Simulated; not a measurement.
# Run report: Hf₃N₅, geometry relaxation (part 1 of 3)

- system: Hf₃N₅ (slab, 8 atoms in the cell)
- method: DFT, PBEsol, plane waves, PAW

The structure derives from an entry of the Crystallography Open Database. The run did not end well. The input holds or restrains some coordinates.

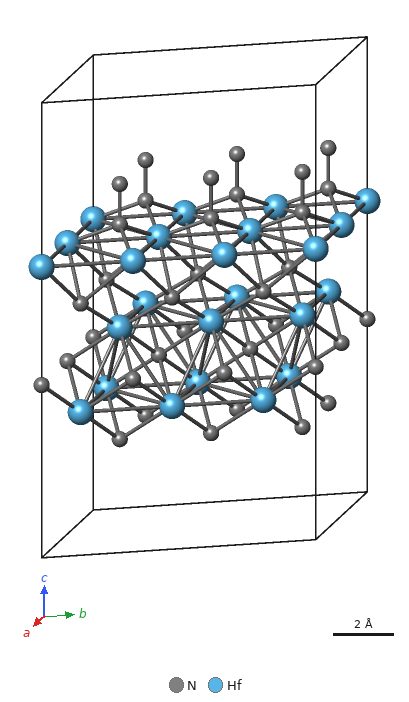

*The structure as given in the input (ball-and-stick view of the 2 × 3 repeat of the cell, with the vacuum cut short, seen slightly off an axis). An atom can appear more than once, as a periodic image.*

## The input
```yaml
crystal:
  lattice:
    - [3.1830776023, 0.0, 0.0]
    - [-1.5915388012, 2.7566260658, 0.0]
    - [0.0, 0.0, 26.7969159374]
  atoms:
    - { symbol: "N", position: [0.3333333333, 0.6666666667, 0.3172006816] }
    - { symbol: Hf, position: [0.6666666667, 0.3333333333, 0.3656945453] }
    - { symbol: "N", position: [0.0, 0.0, 0.414188409] }
    - { symbol: Hf, position: [0.3333333333, 0.6666666667, 0.4632402669] }
    - { symbol: "N", position: [0.6666666667, 0.3333333333, 0.5076141085] }
    - { symbol: Hf, position: [0.0, 0.0, 0.5685910099] }
    - { symbol: "N", position: [0.3333333333, 0.6666666667, 0.5980476649] }
    - { symbol: "N", position: [0.3333333333, 0.6666666667, 0.6510388376] }
  symmetry: { detect: false }
basis:
  ecutwfc: 420
kpoints:
  mp_grid: { grid: [9, 9, 1] }
hamiltonian:
  xc: pbesol
scf:
  occupations: { method: gaussian, width: 0.1 }
output:
  forces: true
  eigenvalues: true
relax:
  adjacent_minimum: "off"
  f_tol: 0.03
  max_steps: 70
  constraints: [{ sites: [0, 1, 2] }]
efield:
  axis: 3
  dipole_correction: true
  ramp_width: 0.04
```

Launch command:
```bash
dft run input.yaml --threads 2 --pin off --max-ram 5120MiB --backend cpu --events-out ev --progress --plain --runs-dir out
```

## Log
```
the start keeps a symmetry that the run doesn't impose, so 5 atoms are moved at random by 1.00e-2 Å, to let the relaxation leave a saddle point. relax.escape_saddle: false keeps them in place
Engine: dft, x86_64-unknown-linux-gnu
Pseudopotentials: kind: paw
Pseudopotential: N, paw, valence charge 5, recommended cutoff 420 eV (normal), N.paw
Pseudopotential: Hf, paw, valence charge 26, recommended cutoff 420 eV (normal), Hf.paw
Functional definition: PBEsol
  exchange = pbesol_x
  correlation = pbesol_c
Crystal: 8 atoms, lattice volume = 235.131 Å³
Basis set: ecut = 420 eV, 4613 PW (Γ), exchange–correlation on 48×48×360 points (8 copies of the dense FFT grid, shifted against one another)
Bands: 62, of which v1, the nominal top of the filled ones, is band 52 counted from 1 (51 counted from 0)
Symmetry: 1 space group operations
k-points: 41 of 81 (time reversal used)
Non-local potential: N, projectors of the file, l = 0: 2, l = 1: 2, l = 2: 1
Non-local potential: Hf, projectors of the file, l = 0: 3, l = 1: 2, l = 2: 2, l = 3: 3
PAW form: soft (Blöchl's): semilocal exchange-correlation on the pseudo side does not see the compensation charge
PAW frozen core: N, regenerated for the run's functional, and the local potential with it (the file was generated under x = pbe(κ = 0.804, μ = 0.2195149727645171), c = pbe(β = 0.06672455060314922))
PAW frozen core: Hf, regenerated for the run's functional, and the local potential with it (the file was generated under x = pbe(κ = 0.804, μ = 0.2195149727645171), c = pbe(β = 0.06672455060314922))
PAW one-centre angular grid: N, 110 points (default); XC on 64 Gauss nodes
PAW one-centre angular grid: Hf, 590 points (default); XC on 64 Gauss nodes
Initial density: superposition of atomic densities (neutral atoms: chi_scale 0, normalization atom), corrected by the library's trained network
Initial wavefunctions: pseudopotential atomic-orbital guess
Functional: x = pbesol(κ = 0.804, μ = 0.12345679012345678), c = pbesol(β = 0.046)
SCF iter   1: F=—  HF=-48691.391384 eV  |F-HF|=—  |Δ(HF+E_count)|=         —  Δρ=2.05e-2  dr2=6.11e0  ethr=1.77e-3  p=0.070 e·Å  D=5.35e-2 V/Å  ΔV_dip=-1.43 eV  dr2_dipole=1.16e0  V_vac-E_F(+/−)=7.01/8.44 eV  ⟨swp⟩=7.5  Hψ=10794  notcnv=0  defer=35
efield: sawtooth ramp at fractional position 0.9641 (placed from the atoms, in the widest stretch of the axis that holds none; the zero of the levels goes with the place), width 0.0400; the density the first Hamiltonian is built on has a dipole p = 0.070 e·Å; the dipole correction subtracts the counter field D = 5.35e-2 V/Å, which shifts the + side's vacuum level by -1.43 eV against the − side's; the planar-averaged density in the ramp window peaks in size at 3.2e-5 e/Å³
preconditioner: auto → LDOS  [metal: Δε(μ)=0.085 eV  Ē_g=16.694 eV  σ=0.100 eV  W_gap=0.43  n_scr=50 (ndim 8)  ℏωp=23.8 eV  f_vac=0.587  D(μ)=6.00/eV (n_scr^D=18)  β→1.0]
SCF iter   2: F=—  HF=-48691.244181 eV  |F-HF|=—  |Δ(HF+E_count)|=   1.47e-1  Δρ=1.25e-2  dr2=2.67e0  ethr=1.77e-3  p=0.063 e·Å  D=4.84e-2 V/Å  ΔV_dip=-1.30 eV  dr2_dipole=1.15e-1  V_vac-E_F(+/−)=6.99/8.29 eV  ⟨swp⟩=3.0  Hψ=3735  notcnv=0  defer=157
SCF iter   3: F=—  HF=-48691.125921 eV  |F-HF|=—  |Δ(HF+E_count)|=   1.18e-1  Δρ=5.98e-3  dr2=3.79e-1  ethr=1.77e-3  p=0.064 e·Å  D=4.95e-2 V/Å  ΔV_dip=-1.33 eV  dr2_dipole=9.37e-2  V_vac-E_F(+/−)=6.92/8.25 eV  ⟨swp⟩=2.6  Hψ=3213  notcnv=0  defer=116
SCF iter   4: F=—  HF=-48691.119681 eV  |F-HF|=—  |Δ(HF+E_count)|=   6.24e-3  Δρ=3.19e-3  dr2=5.15e-2  ethr=3.68e-4  p=0.060 e·Å  D=4.58e-2 V/Å  ΔV_dip=-1.23 eV  dr2_dipole=3.45e-3  V_vac-E_F(+/−)=6.96/8.18 eV  ⟨swp⟩=2.0  Hψ=2619  notcnv=0  defer=113
SCF iter   5: F=—  HF=-48691.116995 eV  |F-HF|=—  |Δ(HF+E_count)|=   2.69e-3  Δρ=1.44e-3  dr2=2.07e-2  ethr=5.00e-5  p=0.058 e·Å  D=4.48e-2 V/Å  ΔV_dip=-1.20 eV  dr2_dipole=5.58e-4  V_vac-E_F(+/−)=6.98/8.18 eV  ⟨swp⟩=2.0  Hψ=2623  notcnv=0  defer=113
SCF iter   6: F=—  HF=-48691.115707 eV  |F-HF|=—  |Δ(HF+E_count)|=   1.29e-3  Δρ=1.10e-3  dr2=1.01e-2  ethr=2.01e-5  p=0.058 e·Å  D=4.45e-2 V/Å  ΔV_dip=-1.19 eV  dr2_dipole=2.54e-3  V_vac-E_F(+/−)=6.98/8.18 eV  ⟨swp⟩=2.0  Hψ=2863  notcnv=0  defer=113
SCF iter   7: F=—  HF=-48691.115425 eV  |F-HF|=—  |Δ(HF+E_count)|=   2.82e-4  Δρ=6.13e-4  dr2=3.73e-3  ethr=9.80e-6  p=0.058 e·Å  D=4.43e-2 V/Å  ΔV_dip=-1.19 eV  dr2_dipole=7.05e-4  V_vac-E_F(+/−)=6.99/8.18 eV  ⟨swp⟩=1.4  Hψ=2571  notcnv=0  defer=113
SCF iter   8: F=—  HF=-48691.115350 eV  |F-HF|=—  |Δ(HF+E_count)|=   7.53e-5  Δρ=1.31e-4  dr2=1.49e-4  ethr=3.62e-6  p=0.057 e·Å  D=4.42e-2 V/Å  ΔV_dip=-1.18 eV  dr2_dipole=1.25e-5  V_vac-E_F(+/−)=6.99/8.18 eV  ⟨swp⟩=1.5  Hψ=2530  notcnv=0  defer=113
SCF iter   9: F=-48691.115362 eV  HF=-48691.115369 eV  |F-HF|=6.42e-6  |Δ(HF+E_count)|=   1.91e-5  Δρ=5.79e-5  dr2=9.39e-6  ethr=2.18e-8  p=0.058 e·Å  D=4.43e-2 V/Å  ΔV_dip=-1.19 eV  dr2_dipole=1.71e-7  V_vac-E_F(+/−)=6.99/8.18 eV  ⟨swp⟩=16.2  Hψ=16007  notcnv=0
SCF 1 converged in 9 iterations: F = -48691.115362 eV  dr2 = 9.39e-6
  greatest PAW one-centre occupation: 0.998 electrons in one spin orbital (limit 2), on the Hf atom at site 5 (counted from 0), in its partial waves of l = 3
relax step   1: F+E_penalty+E_count = -48691.11536243 eV  Δ(F+E_penalty+E_count) = +0.000e0 eV  max|allowed force component| = 5.266e0 eV/Å  Δτ_max = 0.0000 Å  (9 SCF iters, dr2 threshold 2.25e-5 eV, accepted)
Initial density: handed on by an earlier stage of this run
Initial wavefunctions: those handed on with the density
iter 1 solved again at ethr=1.17e-3 eV; its pass at ethr=3.10e-3 eV (dr2=1.20e0 eV) is discarded
SCF iter   1: F=—  HF=-48691.897256 eV  |F-HF|=—  |Δ(HF+E_count)|=         —  Δρ=1.43e-2  dr2=1.22e0  ethr=1.17e-3  p=0.058 e·Å  D=4.43e-2 V/Å  ΔV_dip=-1.19 eV  dr2_dipole=5.83e-3  V_vac-E_F(+/−)=7.06/8.24 eV  ⟨swp⟩=1.8  Hψ=10239  notcnv=0  defer=132
efield: sawtooth ramp at fractional position 0.9641 (handed on by an earlier solve), width 0.0400; the density the first Hamiltonian is built on has a dipole p = 0.058 e·Å; the dipole correction subtracts the counter field D = 4.43e-2 V/Å, which shifts the + side's vacuum level by -1.19 eV against the − side's; the planar-averaged density in the ramp window peaks in size at 1.2e-6 e/Å³
preconditioner: auto → LDOS  [metal: Δε(μ)=0.001 eV  Ē_g=16.744 eV  σ=0.100 eV  W_gap=0.01  n_scr=50 (ndim 8)  ℏωp=23.8 eV  f_vac=0.591  D(μ)=10.05/eV (n_scr^D=100)  β→1.0]
SCF iter   2: F=—  HF=-48691.798681 eV  |F-HF|=—  |Δ(HF+E_count)|=   9.86e-2  Δρ=7.79e-3  dr2=5.48e-1  ethr=1.17e-3  p=0.061 e·Å  D=4.66e-2 V/Å  ΔV_dip=-1.25 eV  dr2_dipole=7.23e-2  V_vac-E_F(+/−)=7.01/8.26 eV  ⟨swp⟩=2.4  Hψ=4096  notcnv=0  defer=132
SCF iter   3: F=—  HF=-48691.779044 eV  |F-HF|=—  |Δ(HF+E_count)|=   1.96e-2  Δρ=3.82e-3  dr2=1.33e-1  ethr=5.32e-4  p=0.062 e·Å  D=4.80e-2 V/Å  ΔV_dip=-1.29 eV  dr2_dipole=1.07e-2  V_vac-E_F(+/−)=6.96/8.24 eV  ⟨swp⟩=2.7  Hψ=3840  notcnv=0  defer=136
SCF iter   4: F=—  HF=-48691.773488 eV  |F-HF|=—  |Δ(HF+E_count)|=   5.56e-3  Δρ=1.87e-3  dr2=1.97e-2  ethr=1.29e-4  p=0.064 e·Å  D=4.94e-2 V/Å  ΔV_dip=-1.32 eV  dr2_dipole=1.69e-3  V_vac-E_F(+/−)=6.93/8.26 eV  ⟨swp⟩=2.1  Hψ=4622  notcnv=0  defer=151
SCF iter   5: F=—  HF=-48691.767565 eV  |F-HF|=—  |Δ(HF+E_count)|=   5.92e-3  Δρ=6.91e-4  dr2=2.14e-3  ethr=1.92e-5  p=0.065 e·Å  D=4.96e-2 V/Å  ΔV_dip=-1.33 eV  dr2_dipole=2.59e-4  V_vac-E_F(+/−)=6.92/8.25 eV  ⟨swp⟩=3.0  Hψ=5701  notcnv=0  defer=137
SCF iter   6: F=—  HF=-48691.767736 eV  |F-HF|=—  |Δ(HF+E_count)|=   1.71e-4  Δρ=3.93e-4  dr2=1.81e-3  ethr=2.08e-6  p=0.065 e·Å  D=4.97e-2 V/Å  ΔV_dip=-1.33 eV  dr2_dipole=4.64e-4  V_vac-E_F(+/−)=6.92/8.25 eV  ⟨swp⟩=2.1  Hψ=3870  notcnv=0  defer=137
SCF iter   7: F=—  HF=-48691.767800 eV  |F-HF|=—  |Δ(HF+E_count)|=   6.44e-5  Δρ=2.14e-4  dr2=5.23e-4  ethr=1.76e-6  p=0.064 e·Å  D=4.96e-2 V/Å  ΔV_dip=-1.33 eV  dr2_dipole=1.43e-4  V_vac-E_F(+/−)=6.92/8.24 eV  ⟨swp⟩=1.2  Hψ=2475  notcnv=0  defer=137
SCF iter   8: F=—  HF=-48691.767815 eV  |F-HF|=—  |Δ(HF+E_count)|=   1.50e-5  Δρ=1.03e-4  dr2=7.72e-5  ethr=9.71e-8  p=0.064 e·Å  D=4.95e-2 V/Å  ΔV_dip=-1.33 eV  dr2_dipole=3.82e-6  V_vac-E_F(+/−)=6.92/8.24 eV  ⟨swp⟩=15.6  Hψ=16053  notcnv=0
SCF iter   9: F=-48691.767779 eV  HF=-48691.767810 eV  |F-HF|=3.14e-5  |Δ(HF+E_count)|=   4.54e-6  Δρ=8.38e-5  dr2=3.66e-5  ethr=7.49e-8  p=0.064 e·Å  D=4.95e-2 V/Å  ΔV_dip=-1.33 eV  dr2_dipole=2.05e-6  V_vac-E_F(+/−)=6.92/8.24 eV  ⟨swp⟩=6.5  Hψ=9479  notcnv=0
SCF 2 converged in 9 iterations: F = -48691.767779 eV  dr2 = 3.66e-5
  greatest PAW one-centre occupation: 0.998 electrons in one spin orbital (limit 2), on the Hf atom at site 1 (counted from 0), in its partial waves of l = 0
relax step   2: F+E_penalty+E_count = -48691.76777895 eV  Δ(F+E_penalty+E_count) = -6.524e-1 eV  max|allowed force component| = 5.742e0 eV/Å  Δτ_max = 0.1936 Å  (9 SCF iters, dr2 threshold 1.00e-4 eV, accepted)
[... from here on the SCF iterations and repeated set-up lines of each step are left out, up to the last step ...]
SCF 3 converged in 10 iterations: F = -48692.151602 eV  dr2 = 1.97e-5
relax step   3: F+E_penalty+E_count = -48692.15160242 eV  Δ(F+E_penalty+E_count) = -3.838e-1 eV  max|allowed force component| = 1.238e1 eV/Å  Δτ_max = 0.1945 Å  (10 SCF iters, dr2 threshold 1.00e-4 eV, accepted)
SCF 4 converged in 7 iterations: F = -48692.938000 eV  dr2 = 3.30e-5
relax step   4: F+E_penalty+E_count = -48692.93800043 eV  Δ(F+E_penalty+E_count) = -7.864e-1 eV  max|allowed force component| = 2.625e0 eV/Å  Δτ_max = 0.1941 Å  (7 SCF iters, dr2 threshold 1.00e-4 eV, accepted)
SCF 5 converged in 7 iterations: F = -48693.076585 eV  dr2 = 6.25e-5
relax step   5: F+E_penalty+E_count = -48693.07658479 eV  Δ(F+E_penalty+E_count) = -1.386e-1 eV  max|allowed force component| = 1.473e0 eV/Å  Δτ_max = 0.2000 Å  (7 SCF iters, dr2 threshold 1.00e-4 eV, accepted)
SCF 6 converged in 7 iterations: F = -48693.047233 eV  dr2 = 2.19e-5
relax step   6: F+E_penalty+E_count = -48693.04723273 eV  Δ(F+E_penalty+E_count) = +2.935e-2 eV  max|allowed force component| = 1.783e0 eV/Å  Δτ_max = 0.2000 Å  (7 SCF iters, dr2 threshold 1.00e-4 eV, rejected (line search))
SCF 7 converged in 10 iterations: F = -48693.112615 eV  dr2 = 7.37e-8
relax step   7: F+E_penalty+E_count = -48693.11261490 eV  Δ(F+E_penalty+E_count) = -3.603e-2 eV  max|allowed force component| = 1.772e-1 eV/Å  Δτ_max = 0.0971 Å  (10 SCF iters, accepted)
SCF 8 converged in 10 iterations: F = -48693.136165 eV  dr2 = 2.62e-8
relax step   8: F+E_penalty+E_count = -48693.13616540 eV  Δ(F+E_penalty+E_count) = -2.355e-2 eV  max|allowed force component| = 4.408e-1 eV/Å  Δτ_max = 0.1000 Å  (10 SCF iters, dr2 threshold 1.96e-6 eV, accepted)
SCF 9 converged in 7 iterations: F = -48693.196945 eV  dr2 = 9.68e-7
relax step   9: F+E_penalty+E_count = -48693.19694485 eV  Δ(F+E_penalty+E_count) = -6.078e-2 eV  max|allowed force component| = 7.151e-1 eV/Å  Δτ_max = 0.1500 Å  (7 SCF iters, dr2 threshold 1.21e-5 eV, accepted)
SCF 10 converged in 5 iterations: F = -48693.225301 eV  dr2 = 2.51e-6
relax step  10: F+E_penalty+E_count = -48693.22530093 eV  Δ(F+E_penalty+E_count) = -2.836e-2 eV  max|allowed force component| = 5.607e-1 eV/Å  Δτ_max = 0.0578 Å  (5 SCF iters, dr2 threshold 1.00e-4 eV, accepted)
SCF 11 converged in 6 iterations: F = -48693.289659 eV  dr2 = 7.39e-6
relax step  11: F+E_penalty+E_count = -48693.28965863 eV  Δ(F+E_penalty+E_count) = -6.436e-2 eV  max|allowed force component| = 3.714e-1 eV/Å  Δτ_max = 0.1956 Å  (6 SCF iters, dr2 threshold 1.00e-4 eV, accepted)
SCF 12 converged in 6 iterations: F = -48693.316154 eV  dr2 = 1.21e-5
relax step  12: F+E_penalty+E_count = -48693.31615436 eV  Δ(F+E_penalty+E_count) = -2.650e-2 eV  max|allowed force component| = 9.139e-1 eV/Å  Δτ_max = 0.2000 Å  (6 SCF iters, dr2 threshold 6.05e-5 eV, accepted)
SCF 13 converged in 7 iterations: F = -48693.358714 eV  dr2 = 4.00e-6
relax step  13: F+E_penalty+E_count = -48693.35871423 eV  Δ(F+E_penalty+E_count) = -4.256e-2 eV  max|allowed force component| = 2.113e-1 eV/Å  Δτ_max = 0.1972 Å  (7 SCF iters, dr2 threshold 1.00e-4 eV, accepted)
iter 1 solved again at ethr=1.53e-3 eV; its pass at ethr=3.10e-3 eV (dr2=1.58e0 eV) is discarded
```

The run behind this (8 atoms in its input) was stopped at its time limit after 4.3 min of wall time on 2 threads of Intel Xeon 6975P-C (Granite Rapids), with a peak memory of 0.84 GiB. The host was shared, so the time is rough. The program was a development build.
